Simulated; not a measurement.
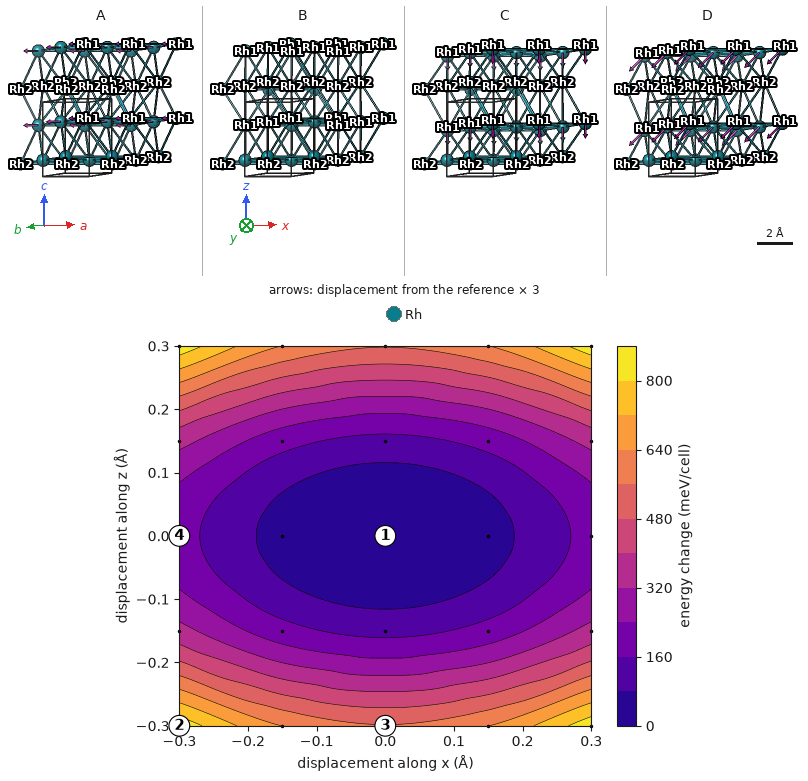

A crystal of Rh (P6_3/mmc): Rh1 (one in each cell of 2 atoms) is moved over the plane of the Cartesian directions x and z, all else fixed. The map is interpolated between the computed points (dots). The frames are shuffled; each belongs to one numbered point. The picture is a ball-and-stick view of the cell of the calculation, repeated 3 × 3 × 2 with one cell outlined, seen nearly along the normal of the scanned plane. Purple arrows: displacements from the reference.

Level of theory: DFT PBEsol, scalar-relativistic, plane waves, PAW. (plane-wave cutoff 420 eV; k-point mesh 24 × 24 × 14; occupations gaussian; smearing width 0.15 eV; no spin polarisation). Energies (free energies at the smearing named) are counted from the relaxed crystal.

### Which frame belongs to which numbered point?

Point 1 is frame B, at (0.00, 0.00) and 0 meV/cell; 2 is frame D, at (−0.30, −0.30) and 850 meV/cell; 3 is frame C, at (0.00, −0.30) and 565 meV/cell; 4 is frame A, at (−0.30, 0.00) and 189 meV/cell. In pairs of (displacement along x (Å); displacement along z (Å)): the lowest computed point lies at (0.00, 0.00) (0 meV/cell), the highest at (−0.30, −0.30), (−0.30, 0.30), (0.30, 0.30), (0.30, −0.30) (850 meV/cell).  Over the ranges scanned the energy rises more along the second axis, the displacement along z.

Run times: 9 of the runs behind this (PBEsol single point; inputs of 2 atoms) needed 7 to 51 s of wall time each (median 31 s), on 2 threads of Arm Neoverse V2. Launch command: `dft run input.yaml --threads 2 --pin off --max-ram 5120MiB --backend cpu --events-out ev --progress --plain --runs-dir out`. The hosts were shared, so the times are rough. The program was a development build.
